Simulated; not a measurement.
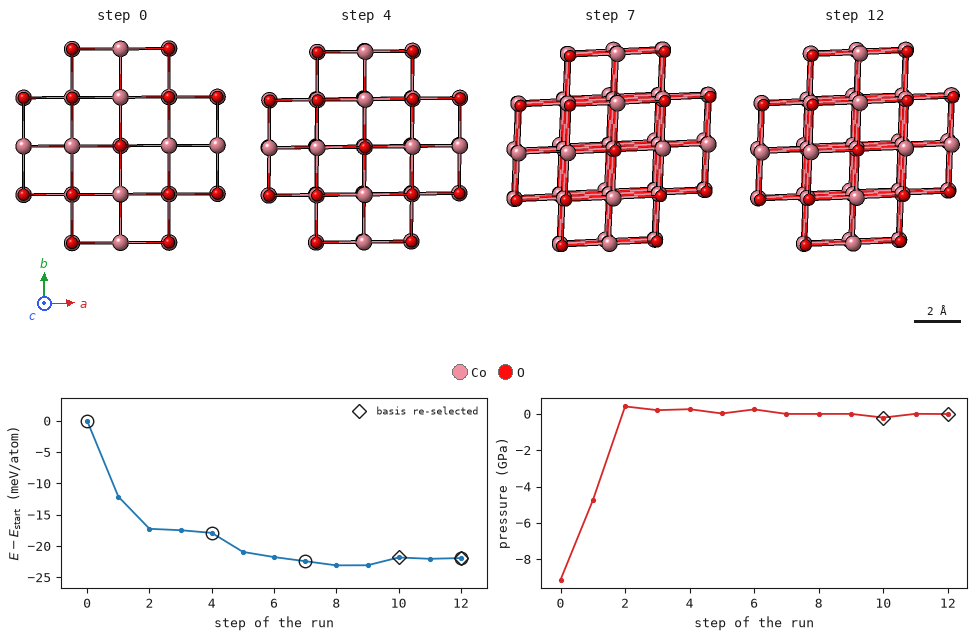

Frames of a relaxation of solid CoO (set up in R-3m), marked on the history of the run. The picture is a ball-and-stick view of the larger cell on standard axes (4 times the calculation's cell), seen along the c axis.

The run lets cell and atoms move.

Level of theory: Kohn-Sham DFT of a periodic cell, PBEsol, built-in PAW.

Input
```yaml
crystal:
  lattice:
    - [1.5054695445, 0.8691832468, 2.4399269062]
    - [-1.5054695445, 0.8691832468, 2.4399269062]
    - [0.0, -1.7383664936, 2.4399269062]
  atoms:
    - { symbol: Co, position: [0.0, 0.0, 0.0], spin: 2.0 }
    - { symbol: O, position: [0.5, 0.5, 0.5] }
hamiltonian:
  xc: pbesol
  pseudopotentials: { kind: paw }
magnetization:
  spin_polarized: true
kpoints:
  mp_grid: { grid: [11, 11, 11] }
scf:
  occupations: { method: fermi_dirac, width: 0.05 }
output:
  forces: true
  stress: true
  eigenvalues: true
relax:
  f_tol: 0.01
  max_steps: 40
  cell: { stress_tol: 0.05 }
```

Launched with:
```bash
dft run input.yaml --threads 2 --pin off --max-ram 5632MiB --backend cpu --events-out ev --progress --plain --runs-dir out
```

> What happens along the run?

No atom moves by more than 0.005 Å relative to the cell. The drawn cell changes as follows: a = b = c 4.247 → 4.166 Å (−1.9 %), α 90.3° → 94.3°, β 89.7° → 85.7°, γ 89.7° → 85.7°; the volume changes by −6.5 %. Some distances before and after: Co–O 2.124 → 2.083 Å. Bond angles that change, for instance: O–Co–O 90.3° → 94.3°, Co–O–Co 90.3° → 94.3°, O–Co–O 89.7° → 85.7°. The space group stays R-3m (No. 166). The energy falls by 21.9 meV per atom in 10 accepted moves (12 points after the start). All forces vanish by symmetry, so only the cell relaxes. Pressure: −9.13 GPa at the start and −0.01 GPa at the end. The SCF was repeated twice at an unchanged geometry on a basis and grid sized afresh for the cell, which shifted the energy by 1.2 meV per atom at most. Cost: 57 s on 2 threads of Arm Neoverse V1, on a shared host, peak memory 0.41 GiB. Energy changes below include the shifts from bases selected anew. From step 0 to 4: volume −5.3 %, energy −17.9 meV per atom. From step 4 to 7: volume −1.5 %, energy −4.5 meV per atom. From step 7 to 12: volume +0.3 %, energy +0.5 meV per atom.

```tsv
step	E − E(0), meV/atom	pressure, GPa	volume, Å³/atom	note
0	0.00	-9.13	9.578	
1	-12.10	-4.76	9.329	
2	-17.24	0.41	9.069	
3	-17.46	0.21	9.077	
4	-17.89	0.26	9.071	
5	-20.93	0.02	9.048	
6	-21.75	0.25	9.023	
7	-22.41	0.00	8.936	
8	-23.07	0.00	8.980	
9	-23.06	0.00	8.984	
10	-21.82	-0.20	8.984	same geometry, new basis
11	-22.03	0.01	8.960	
12	-21.91	-0.01	8.960	same geometry, new basis
```

Limits of the set-up: only the magnetic order of this start and cell was tried (total moment 2.7 μB per cell).
